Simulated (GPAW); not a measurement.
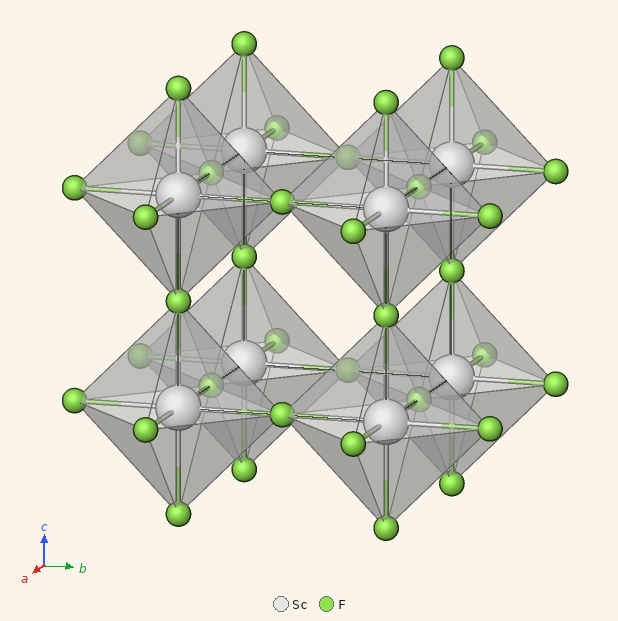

ScF₃, ReO₃ type, space group Pm-3m (No. 221), a = 4.012 Å, b = 4.012 Å, c = 4.012 Å, α = 90.00°, β = 90.00°, γ = 90.00°. Crystal structure, polyhedral style, seen slightly off an axis. The lines enclose the conventional unit cell; boundary atoms appear with their images. Some atoms of the next cells are drawn as well. The cell is a measured structure from the Crystallography Open Database.

One fixed geometry was run with a growing Hubbard U on Sc d. Alike in all runs: GPAW 26.7.0; functional PBEsol; potentials PAW data sets generated in the run's folder for this functional; cutoff 800 eV; k mesh 7 × 7 × 7 on the run's cell of 4 atoms; occupations fermi-dirac, width 0.05 eV; no spin polarisation; no spin-orbit coupling.

```tsv
U (eV)	gap (eV)	pressure (GPa)
0	6.27	-0.5
1	6.58	0.5
2	6.90	1.4
3	7.23	2.5
4	?	?
6	7.72	5.5
8	7.66	7.6
```

### Fill in the row that is left out.

At U = 4 eV the run gave a gap of 7.57 eV and a pressure of 3.5 GPa. A straight line between the neighbouring rows gives 7.39 eV, so the trend isn't linear here.

Total energies at different U can't be compared. Gaps are the least found among the computed k-points, which can miss the band edges.

Wall time of the runs with 4 atoms in the input: PBEsol band structure, 3 min; PBEsol+U band structure (6 runs), 2.8 to 3.4 min each. They ran on one thread of AMD EPYC 7R43 (Zen 3). Each time covers all that its run computed. The hosts were shared with other jobs.
